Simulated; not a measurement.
# Run report: As, geometry relaxation (part 2 of 2)

Continued. System: As (R-3m, 2 atoms in the cell). Method: DFT PBE+D3(BJ), scalar-relativistic, plane waves, PAW, no spin polarisation; cutoff 420 eV, 12×12×12 k-mesh, Gaussian smearing of 0.1 eV. The structure derives from an entry of the Crystallography Open Database. It belongs to a series of runs on one base structure; here: volume × 0.94, shape and atoms relaxed.

Geometry of the input (Å; fractional positions):
```
1.8635  1.0759  3.2622
-1.8635  1.0759  3.2622
0.0000  -2.1517  3.2622
As 0.7683  0.7683  0.7683
As 0.2317  0.2317  0.2317
```

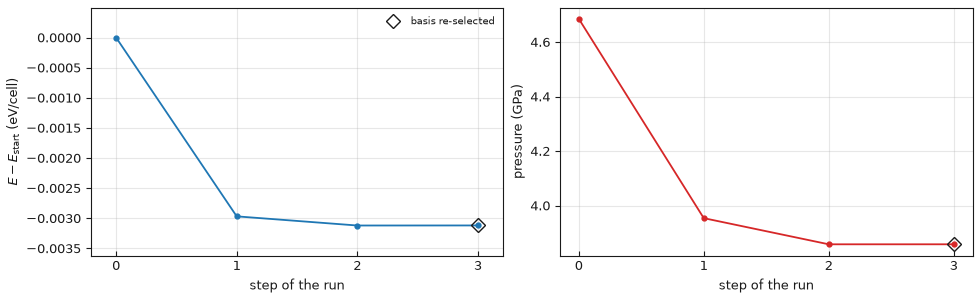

Fig. 1: Progress of the relaxation, step by step (the first geometry is step 0 here and step 1 in the log).

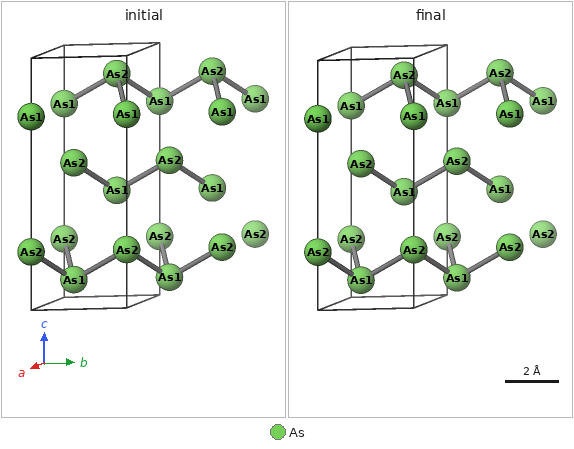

Fig. 2: Before (left) and after (right) the relaxation, at one scale (ball-and-stick view of the cell 3 times as large as that of the calculation, set on its symmetry axes, repeated 1 × 2 × 1, seen slightly off an axis). Over 2 geometry steps the energy falls by 3.1 meV per cell of the calculation. Largest force component: 0.19 eV/Å at the start, 0.0051 eV/Å at the end. The pressure goes from 4.69 to 3.86 GPa. The largest moves relative to the cell, 0.014 Å, are those of As1 and As2. The drawn cell changes at constant volume: a = b 3.727 → 3.743 Å (+0.4 %), c 9.787 → 9.701 Å (−0.9 %). Among the contacts that change: As1–As2 2.500 → 2.516 Å. The space group stays R-3m (No. 166). A last SCF at the same geometry on a re-selected plane-wave basis shifts the energy by +0.0 meV per cell of the calculation. (Atoms are counted from 1 in the order of the input.)

```
basis re-selected at this cell: Δ(F+E_penalty+E_count) = +1.181e-6 eV, ΔP = +0.000 GPa vs the last step (what re-selecting the basis moved, of the pressure what is left beyond the Pulay correction that the steps carried, after the strain that the cell walked since its last selection, with what the two solves' SCF thresholds leave and, on support functions, any second-order correction that the steps lacked; it is no measure of the basis error at this ecutwfc). This SCF's stress stands 7.49e-2 GPa from its target on what of the cell is left free (relax.cell.stress_tol is 1.00e-1 GPa) and its largest allowed force component is 5.06e-3 eV/Å (relax.f_tol is 1.00e-2 eV/Å): within both
SCF converged after 7 iterations
Free energy (F): -9713.080759 eV
Harris-Foulkes:  -9713.080759 eV  (|F-HF|=0.00e0)
Internal energy: -9713.080385 eV  (E = F + TS)
E sigma→0 (E₀):  -9713.080572 eV
Entropy (-TS):   -0.000374 eV (-0.187 meV/atom)
Fermi energy:    12.266086 eV
--- Per-component energies (eV) ---
  E_band       = -425.740465
  E_kinetic    = 207.100041
  E_local      = -3124.191060  (includes V_loc(G=0)·N_el)
  E_nonlocal   = -1341.212689
  E_hartree    = 1763.391491
  E_xc         = -159.596693
  E_vxc        = -159.993754  (∫ρ·V_xc dr)
  E_paw        = -3669.333894  (= ΣΔE_a)
  E_vpaw       = 465.774001  (= ΣTr[D̂ρ^β])
  E_aug_tail   = 0.000015  (compensation charges beyond the density's cutoff)
  E_ewald      = -3388.314095
  E_disp       = -0.923501  (pairwise vdW)
  E_smearing   = -0.000374  (= −TS)
  E_closure    = 0.000000  (closes the sum)
  Σ components = -9713.080759   (vs F -9713.080759, Δ=0.00e0)
--- Forces (eV/Å), atoms counted from 1 ---
  atom   1  As    -0.00000000     0.00000000    -0.00505924
  atom   2  As     0.00000000    -0.00000000     0.00505924
  max |Σ_I F_I| component: 2.31e-18 eV/Å
--- Stress (GPa, compression-positive) ---
        3.820589       0.000000      -0.000000
        0.000000       3.820589      -0.000000
       -0.000000      -0.000000       3.932911
  P = ⅓ Tr σ = 3.8580 GPa (38.580 kbar)
--- Band table (eV; the first three rows and the last of 189) ---
  k-point 0: bands = ["-24.1509", "-24.1509", "-24.0996", "-24.0996", "-24.0748", "-24.0259", "-24.0259", "-24.0154", "-23.9750", "-23.9750", "-3.3666", "7.0688", "9.8407", "10.0239", "10.0239", "14.7614", "15.6388", "15.6388", "18.4948"]
  k-point 1: bands = ["-24.1492", "-24.1484", "-24.0986", "-24.0980", "-24.0738", "-24.0271", "-24.0266", "-24.0168", "-23.9772", "-23.9768", "-3.2678", "6.5490", "9.8544", "9.9907", "10.2519", "14.7558", "15.4067", "15.4089", "18.0946"]
  k-point 2: bands = ["-24.1443", "-24.1413", "-24.0960", "-24.0935", "-24.0709", "-24.0304", "-24.0286", "-24.0207", "-23.9838", "-23.9822", "-2.9722", "5.4007", "9.8229", "9.9115", "10.6846", "14.4655", "14.7780", "14.8311", "17.8695"]
  k-point 188: bands = ["-24.1206", "-24.1206", "-24.0873", "-24.0873", "-24.0614", "-24.0336", "-24.0336", "-24.0274", "-24.0086", "-24.0086", "-1.2736", "1.3699", "10.4718", "10.4718", "11.7168", "12.2865", "12.2865", "13.6783", "21.2851"]
--- Relaxed structure (3 steps of the walk, 3 accepted, 1 SCFs on fresh bases) ---
  F+E_penalty+E_count = -9713.08075916 eV   max|allowed force component| = 5.059e-3 eV/Å   (the final SCF, on the basis selected at the relaxed cell)
  cell:  # Å, volume = 39.2410 Å³
    - [1.8716639079986919, 1.0806056610990304, 3.2336534779762833]
    - [-1.8716639079986919, 1.0806056610990304, 3.2336534779762833]
    - [-4.484581755301054e-34, -2.1612113222476244, 3.2336534779597206]
  atoms:
    - { symbol: As, position: [0.7669041935021363, 0.7669041935021363, 0.7669041935021362] }
    - { symbol: As, position: [0.23309580649786388, 0.23309580649786388, 0.23309580649786385] }
```

Trajectory as extended XYZ (Å, eV, eV/Å), 4 frames, from step=1 to step=4
```
2
Lattice="1.8635 1.0759 3.2622 -1.8635 1.0759 3.2622 0.0000 -2.1517 3.2622" Properties=species:S:1:pos:R:3:forces:R:3 step=1 energy=-9713.07764 pressure_GPa=4.69
As    0.0000    0.0000    7.5191    0.0000   0.0000  -0.1885
As    0.0000    0.0000    2.2674    0.0000   0.0000   0.1885
2
Lattice="1.8678 1.0784 3.2470 -1.8678 1.0784 3.2470 0.0000 -2.1568 3.2470" Properties=species:S:1:pos:R:3:forces:R:3 step=2 energy=-9713.08061 pressure_GPa=3.95
As    0.0000    0.0000    7.4708    0.0000   0.0000   0.0066
As    0.0000    0.0000    2.2703    0.0000   0.0000  -0.0066
2
Lattice="1.8717 1.0806 3.2337 -1.8717 1.0806 3.2337 0.0000 -2.1612 3.2337" Properties=species:S:1:pos:R:3:forces:R:3 step=3 energy=-9713.08076 pressure_GPa=3.86
As    0.0000    0.0000    7.4397    0.0000   0.0000  -0.0051
As    0.0000    0.0000    2.2613    0.0000   0.0000   0.0051
2
Lattice="1.8717 1.0806 3.2337 -1.8717 1.0806 3.2337 0.0000 -2.1612 3.2337" Properties=species:S:1:pos:R:3:forces:R:3 step=4 energy=-9713.08076 pressure_GPa=3.86
As    0.0000    0.0000    7.4397    0.0000   0.0000  -0.0051
As    0.0000    0.0000    2.2613    0.0000   0.0000   0.0051
```

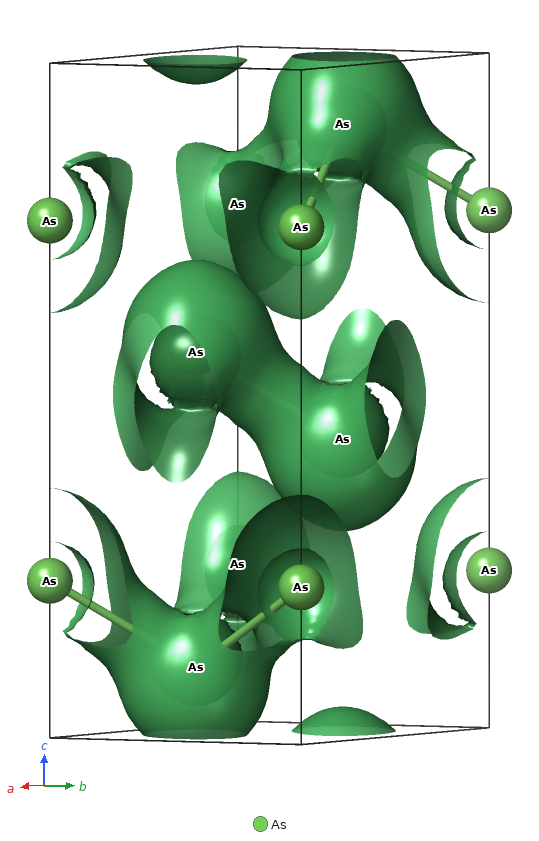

Fig. 3: Isosurface of the ELF at 0.55 (green), seen at an oblique angle. Only the valence region is drawn (cores and ρ < 0.01 e/Å³ removed). Sticks mark near contacts. The outline is the cell set on symmetry axes. The ELF exceeds this value in sheets that run through the cell in two directions, counted in one cell of 6 atoms. Along the contacts the grid gives the following. The plotted fields are those of the smooth pseudo-waves, so they aren't physical inside the PAW spheres.

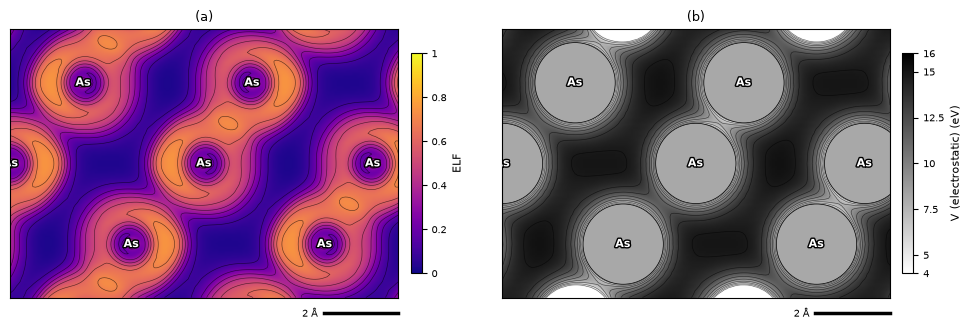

Fig. 4: (a) electron localisation function; (b) electrostatic potential (local pseudopotential plus Hartree) felt by an electron on the (110) plane of the conventional cell. Grey discs, where drawn, cover atomic cores. As–As (2.52 Å): the ELF peaks at about 0.75 between the atoms, which marks a covalent bond. Outside the cores the potential energy rises away from the atoms and is highest about 2.3 Å from the nearest atoms; outside the discs it spans about 11 eV, and its zero is arbitrary.

Time and hardware: a run of the PBE+D3(BJ) fixed-volume relaxation behind this (2 atoms in its input) took 50 s on one thread of Arm Neoverse V2. Launch command: `dft run input.yaml --threads 1 --pin off --max-ram 2560MiB --backend cpu --events-out ev --progress --plain --runs-dir out`. The host was shared with other jobs. The program was a development build.
